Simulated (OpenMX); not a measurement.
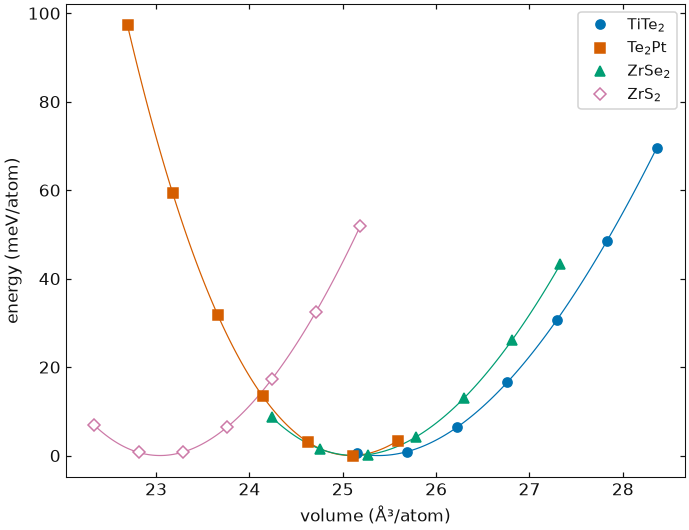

**Figure.** Energy against volume, with one curve for each compound, for Te₂Pt, TiTe₂, ZrS₂ and ZrSe₂ (all in space group P-3m1 (No. 164)).

The fitted equilibrium volumes, smallest first, are ZrS₂ 23.042, Te₂Pt 25.088, ZrSe₂ 25.131, TiTe₂ 25.382 Å³/atom. The fitted bulk moduli, smallest first, are TiTe₂ 77.9, ZrSe₂ 82.6, ZrS₂ 96.8, Te₂Pt 111.4 GPa.

Computed with OpenMX 3.8.5: DFT in numerical atomic orbitals with pseudopotentials, no spin polarisation; energies at scaled volumes of the given cell, shape and fractions fixed, counted from the fit's minimum, third-order Birch-Murnaghan fit. Level: LDA.

k mesh 9×9×5; occupations Fermi–Dirac; smearing width 0.05 eV; potentials OpenMX 2013 LDA set.

Limits of the calculation: few d functions beyond semicore (TiTe2, Te2Pt); spin-orbit coupling left out, heavy elements (Te2Pt); the atomic fractions, and in a volume scan the shape, are frozen while scaling, which makes layered, chain and framework solids too stiff.

Cost: 28 of the runs behind this (LDA single point; inputs of 3 atoms) needed 76 s to 4.1 min of wall time each (median 2.8 min), on one thread of various Arm Neoverse and Intel Xeon processors. Launch command of the longest: `openmx ZrS2.dat -nt 1 > ZrS2.std`. The hosts were shared with other jobs.
